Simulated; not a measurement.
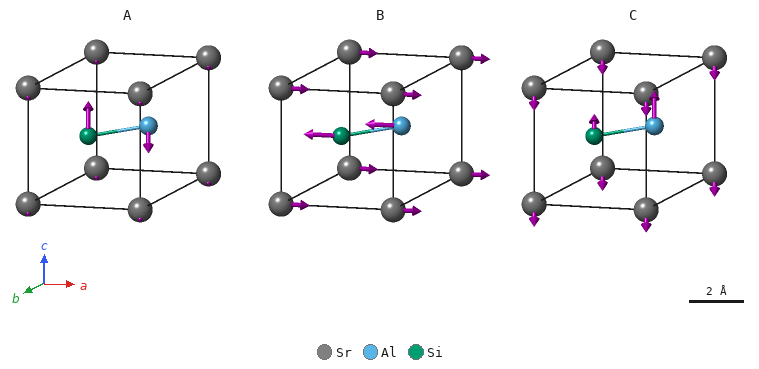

Modes of solid SrAlSi, space group P-6m2 (No. 187), at the zone centre (one member of each degenerate set). The purple arrows are the displacements of the atoms (eigenvector over the root of the mass), of arbitrary overall length and sign. A ball-and-stick model of the cell of the calculation, seen from a free direction. Only the shorter bonds are drawn.

Method: DFT r2SCAN, scalar-relativistic, plane waves, PAW.

The frequencies depend somewhat on the k-mesh and the smearing.

Give the symmetry species and the selection rules of each.

A is A₂″, infrared-active by symmetry (120 cm⁻¹). B is E′, infrared- and Raman-active by symmetry (155 cm⁻¹). C is A₂″, infrared-active by symmetry (180 cm⁻¹). In a metal the free carriers screen the infrared response.

The r2SCAN phonon run behind this took 7.2 min of wall time on one thread (processor not recorded). The program was a development build.
